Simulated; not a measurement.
# Single-point calculation, with input and output: LiNbO$_{3}$ (part 2 of 2)

LiNbO$_{3}$ (R-3c, 10 atoms in the cell); DFT, PBE, plane waves, PAW, no spin polarisation; cutoff 420 eV, 4×4×4 k-mesh, Fermi–Dirac smearing. The structure derives from an entry of the Crystallography Open Database.

Geometry of the input (Å; fractional positions):
```
5.3692  0.0000  0.0000
-2.6846  4.6499  0.0000
-2.6846  1.5500  4.6827
Li 0.2500  0.7500  0.7500
Li 0.7500  0.2500  0.2500
Nb 0.0000  0.0000  0.0000
Nb 0.5000  0.5000  0.5000
O  0.1431  0.2500  0.2499
O  0.7500  0.6432  0.2499
O  0.3568  0.8569  0.2499
O  0.8569  0.7500  0.7501
O  0.2500  0.3568  0.7501
O  0.6432  0.1431  0.7501
```

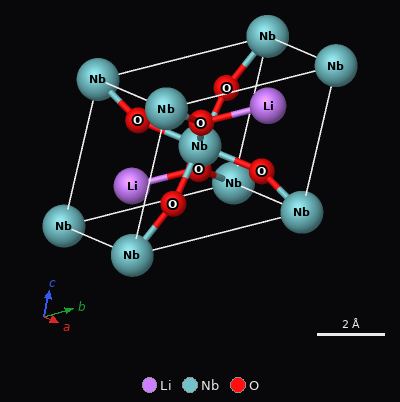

Fig. 1: The input geometry (ball-and-stick view of the reduced cell, seen slightly off an axis).

**What the program printed, continued**
```
--- Forces (eV/Å), atoms counted from 1 ---
  atom   1  Li    -0.00000000     0.00000000     0.00000000
  atom   2  Li     0.00000000    -0.00000000    -0.00000000
  atom   3  Nb     0.00000000     0.00000000     0.00000000
  atom   4  Nb    -0.00000000     0.00000000    -0.00000000
  atom   5  O      0.06909299     0.00000000     0.00000000
  atom   6  O     -0.03454650     0.05983628    -0.00000000
  atom   7  O     -0.03454649    -0.05983628     0.00000000
  atom   8  O     -0.06909299    -0.00000000    -0.00000000
  atom   9  O      0.03454650    -0.05983628     0.00000000
  atom  10  O      0.03454649     0.05983628    -0.00000000
  max |Σ_I F_I| component: 1.01e-18 eV/Å
--- Stress (GPa, compression-positive) ---
       -9.645725       0.000000      -0.000000
        0.000000      -9.645725       0.000000
       -0.000000       0.000000      -9.098582
  P = ⅓ Tr σ = -9.4633 GPa (-94.633 kbar)
--- Band table (eV; the first three rows and the last of 13) ---
  k-point 0: bands = ["-48.3792", "-48.3699", "-37.1019", "-37.1008", "-24.5284", "-24.5284", "-24.5064", "-24.4040", "-24.4040", "-24.3671", "-10.5263", "-10.0093", "-10.0093", "-9.0326", "-9.0199", "-9.0199", "1.6500", "1.6500", "2.1475", "2.2454", "2.2454", "2.8018", "4.1434", "4.1434", "4.5630", "5.1781", "5.7244", "5.8268", "5.8268", "6.0800", "6.0800", "6.1630", "6.1956", "6.1956", "8.6448", "8.6448", "8.8079", "10.7172", "10.7172", "11.5923", "12.6996", "12.9758", "12.9758", "16.4354"]
  k-point 1: bands = ["-48.3778", "-48.3712", "-37.1018", "-37.1010", "-24.5106", "-24.5106", "-24.4870", "-24.4227", "-24.4227", "-24.3885", "-10.3290", "-9.8773", "-9.8773", "-9.2774", "-9.1800", "-9.1800", "1.9925", "1.9925", "2.5327", "2.5915", "2.5915", "3.0235", "3.7644", "3.7644", "4.0567", "4.9634", "4.9634", "5.2605", "5.3853", "5.8732", "5.8732", "5.9697", "6.2731", "6.2731", "9.3129", "9.3647", "9.3647", "10.9077", "10.9077", "11.1456", "13.1718", "13.1718", "13.3574", "15.8784"]
  k-point 2: bands = ["-48.3745", "-48.3745", "-37.1014", "-37.1014", "-24.4671", "-24.4671", "-24.4671", "-24.4671", "-24.4388", "-24.4388", "-9.8265", "-9.8265", "-9.5425", "-9.5425", "-9.5425", "-9.5425", "2.8301", "2.8301", "2.8301", "2.8301", "3.2691", "3.2691", "3.6046", "3.6046", "3.6046", "3.6046", "3.9253", "3.9253", "5.7910", "5.7910", "6.0301", "6.0301", "6.0301", "6.0301", "10.2199", "10.2199", "10.4332", "10.4332", "10.4332", "10.4332", "14.3565", "14.3565", "14.3565", "14.3565"]
  k-point 12: bands = ["-48.3745", "-48.3745", "-37.1014", "-37.1014", "-24.5320", "-24.5320", "-24.4587", "-24.4587", "-24.3818", "-24.3818", "-10.0977", "-10.0977", "-9.6083", "-9.6083", "-9.1520", "-9.1520", "1.7743", "1.7743", "2.7448", "2.7448", "3.2054", "3.2054", "4.0923", "4.0923", "4.5732", "4.5732", "4.8187", "4.8187", "5.3069", "5.3069", "5.4860", "5.4860", "6.0125", "6.0125", "9.5982", "9.5982", "10.2586", "10.2586", "11.0220", "11.0220", "13.2275", "13.2275", "14.9532", "14.9532"]
```

**File rho_z.tsv**
```
# z_ang	rho[e/angstrom^3]
# format = dft-planar-average/11
# lattice	5.369246981	0.000000289	0.000000191
# lattice	-2.684623740	4.649904140	-0.000000261
# lattice	-2.684623740	1.549968117	4.682697849
# sites	10
# site	3	-2.684623865	4.649904265	3.512023239
# site	3	2.684623365	1.549968281	1.170674540
# site	41	0.000000000	0.000000000	0.000000000
# site	41	-0.000000250	3.099936273	2.341348890
# site	8	-0.573704165	1.549968106	1.170674424
# site	8	1.629163542	3.378078094	1.170674438
# site	8	-1.055460002	4.371762495	1.170674307
# site	8	0.573703665	4.649904440	3.512023355
# site	8	-1.629164042	2.821794453	3.512023342
# site	8	1.055459502	1.828110051	3.512023472
0.000000	4.239553e-1
0.077997	4.237161e-1
0.155995	4.227826e-1
0.233992	4.207272e-1
0.311989	4.173508e-1
0.389986	4.132327e-1
0.467984	4.100453e-1
0.545981	4.104520e-1
0.623978	4.183797e-1
0.701976	4.390156e-1
0.779973	4.772144e-1
0.857970	5.354139e-1
0.935967	6.123283e-1
1.013965	7.025142e-1
1.091962	7.971199e-1
1.169959	8.855559e-1
1.247957	9.573986e-1
1.325954	1.004146e0
1.403951	1.020352e0
1.481949	1.004146e0
1.559946	9.573986e-1
1.637943	8.855559e-1
1.715940	7.971199e-1
1.793938	7.025142e-1
1.871935	6.123283e-1
1.949932	5.354139e-1
2.027930	4.772144e-1
2.105927	4.390156e-1
2.183924	4.183797e-1
2.261921	4.104520e-1
2.339919	4.100453e-1
2.417916	4.132327e-1
2.495913	4.173508e-1
2.573911	4.207272e-1
2.651908	4.227826e-1
2.729905	4.237161e-1
2.807902	4.239553e-1
2.885900	4.237161e-1
2.963897	4.227826e-1
3.041894	4.207272e-1
3.119892	4.173508e-1
3.197889	4.132327e-1
3.275886	4.100453e-1
3.353883	4.104520e-1
3.431881	4.183797e-1
3.509878	4.390156e-1
3.587875	4.772144e-1
3.665873	5.354139e-1
3.743870	6.123283e-1
3.821867	7.025142e-1
3.899865	7.971199e-1
3.977862	8.855559e-1
4.055859	9.573986e-1
4.133856	1.004146e0
4.211854	1.020352e0
4.289851	1.004146e0
4.367848	9.573986e-1
4.445846	8.855559e-1
4.523843	7.971199e-1
4.601840	7.025142e-1
4.679837	6.123283e-1
4.757835	5.354139e-1
4.835832	4.772144e-1
4.913829	4.390156e-1
4.991827	4.183797e-1
5.069824	4.104520e-1
5.147821	4.100453e-1
5.225818	4.132327e-1
5.303816	4.173508e-1
5.381813	4.207272e-1
5.459810	4.227826e-1
5.537808	4.237161e-1
```

**File v_z.tsv**
```
# z_ang	v_es[eV]	v_tot[eV]
# format = dft-planar-average/11
# xc	pbe
# density_cutoff_ev	5040
# datasets	Li=:simpson_from_first_knot:soft	Nb=:simpson_from_first_knot:soft	O=:simpson_from_first_knot:soft
# lattice	5.369246981	0.000000289	0.000000191
# lattice	-2.684623740	4.649904140	-0.000000261
# lattice	-2.684623740	1.549968117	4.682697849
# sites	10
# site	3	-2.684623865	4.649904265	3.512023239
# site	3	2.684623365	1.549968281	1.170674540
# site	41	0.000000000	0.000000000	0.000000000
# site	41	-0.000000250	3.099936273	2.341348890
# site	8	-0.573704165	1.549968106	1.170674424
# site	8	1.629163542	3.378078094	1.170674438
# site	8	-1.055460002	4.371762495	1.170674307
# site	8	0.573703665	4.649904440	3.512023355
# site	8	-1.629164042	2.821794453	3.512023342
# site	8	1.055459502	1.828110051	3.512023472
0.000000	3.482155e0	-5.005158e0
0.077997	3.525720e0	-4.993004e0
0.155995	3.652182e0	-4.930415e0
0.233992	3.852277e0	-4.800762e0
0.311989	4.110803e0	-4.658672e0
0.389986	4.426448e0	-4.533841e0
0.467984	4.765749e0	-4.426492e0
0.545981	4.978970e0	-4.464493e0
0.623978	4.927500e0	-4.792225e0
0.701976	4.613243e0	-5.400508e0
0.779973	4.139941e0	-6.179819e0
0.857970	3.608824e0	-7.021797e0
0.935967	3.065559e0	-7.861475e0
1.013965	2.518695e0	-8.680538e0
1.091962	1.980514e0	-9.457370e0
1.169959	1.486682e0	-1.014333e1
1.247957	1.087170e0	-1.068482e1
1.325954	8.275040e-1	-1.103061e1
1.403951	7.374452e-1	-1.114832e1
1.481949	8.275040e-1	-1.103061e1
1.559946	1.087170e0	-1.068482e1
1.637943	1.486682e0	-1.014333e1
1.715940	1.980514e0	-9.457370e0
1.793938	2.518695e0	-8.680538e0
1.871935	3.065559e0	-7.861475e0
1.949932	3.608824e0	-7.021797e0
2.027930	4.139941e0	-6.179819e0
2.105927	4.613243e0	-5.400508e0
2.183924	4.927500e0	-4.792225e0
2.261921	4.978970e0	-4.464493e0
2.339919	4.765749e0	-4.426492e0
2.417916	4.426448e0	-4.533841e0
2.495913	4.110803e0	-4.658672e0
2.573911	3.852277e0	-4.800762e0
2.651908	3.652182e0	-4.930415e0
2.729905	3.525720e0	-4.993004e0
2.807902	3.482155e0	-5.005158e0
2.885900	3.525720e0	-4.993004e0
2.963897	3.652182e0	-4.930415e0
3.041894	3.852277e0	-4.800762e0
3.119892	4.110803e0	-4.658672e0
3.197889	4.426448e0	-4.533841e0
3.275886	4.765749e0	-4.426492e0
3.353883	4.978970e0	-4.464493e0
3.431881	4.927500e0	-4.792225e0
3.509878	4.613243e0	-5.400508e0
3.587875	4.139941e0	-6.179819e0
3.665873	3.608824e0	-7.021797e0
3.743870	3.065559e0	-7.861475e0
3.821867	2.518695e0	-8.680538e0
3.899865	1.980514e0	-9.457370e0
3.977862	1.486682e0	-1.014333e1
4.055859	1.087170e0	-1.068482e1
4.133856	8.275040e-1	-1.103061e1
4.211854	7.374452e-1	-1.114832e1
4.289851	8.275040e-1	-1.103061e1
4.367848	1.087170e0	-1.068482e1
4.445846	1.486682e0	-1.014333e1
4.523843	1.980514e0	-9.457370e0
4.601840	2.518695e0	-8.680538e0
4.679837	3.065559e0	-7.861475e0
4.757835	3.608824e0	-7.021797e0
4.835832	4.139941e0	-6.179819e0
4.913829	4.613243e0	-5.400508e0
4.991827	4.927500e0	-4.792225e0
5.069824	4.978970e0	-4.464493e0
5.147821	4.765749e0	-4.426492e0
5.225818	4.426448e0	-4.533841e0
5.303816	4.110803e0	-4.658672e0
5.381813	3.852277e0	-4.800762e0
5.459810	3.652182e0	-4.930415e0
5.537808	3.525720e0	-4.993004e0
```

**Key numbers**

| quantity | value |
| --- | --- |
| outcome | converged |
| space group (tolerance 0.01 Å) | R-3c (167) |
| electrons treated | 68 |
| free energy | −12928.9310 eV |
| Fermi energy | 7.535 eV |
| pressure | −9.46 GPa |
| largest force (length of the vector) | 0.069 eV/Å |
| hardware | 1 thread of AMD EPYC (Zen 4), 64 GiB of memory available, shared host |
| wall time | 4.5 s |
| peak memory | 0.67 GiB |

Settings noted for this run: scf.initial_density.chi_scale set to 0.1; basis.ecutrho_ratio set to 12. Warnings of the run: the structure was made exactly symmetric. The cell is under a tension of 9.5 GPa at this level, so it is not at its volume of zero pressure.
